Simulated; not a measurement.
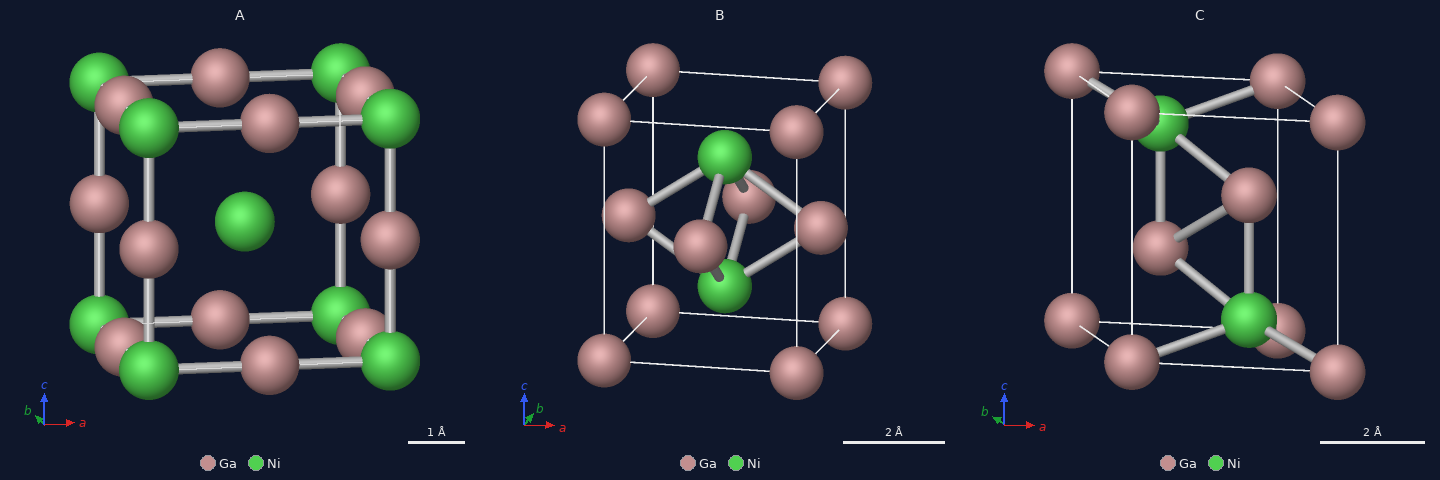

Three structures of Ga3Ni2, each relaxed to rest (conventional cells in solid outline, small ones repeated, each panel with its own scale). Method: DFT PBE, scalar-relativistic, plane waves, PAW, without spin polarisation (spin-restricted runs, not always the ground states).

**Give the type and space group of each panel.**

A: 5 atoms a cell on a primitive cubic lattice, Pm-3m; B: 5 atoms a cell on a primitive tetragonal lattice, P4/mmm; C: 5 atoms a cell on a primitive hexagonal lattice, P-3m1.

**Which of these is lowest in energy, and how far above it do the others lie?**

C, then B (+394 meV/atom) and A (+661 meV/atom), energies at zero smearing.

**Collect the results in a table.**

| panel | structure | E − E(lowest) (meV/atom) | volume (Å³/atom) | gap (eV) |
| --- | --- | --- | --- | --- |
| C | P-3m1 | 0 | 14.2 | metal |
| B | P4/mmm | 394 | 15.6 | metal |
| A | Pm-3m | 661 | 17.7 | metal |

Some of these may be structure types tried for this composition rather than known phases, and the most stable form need not be among them. Gaps are taken on the k-mesh, the band path or extra points of each run.

Cost: 3 timed runs behind this (PBE cell relaxation; inputs of 5 to 10 atoms) took 23 to 57 s of wall time each, on 1 to 4 threads of Arm Neoverse V2 or Intel Xeon 6975P-C (Granite Rapids). The hosts were shared with other jobs. The program was a development build.
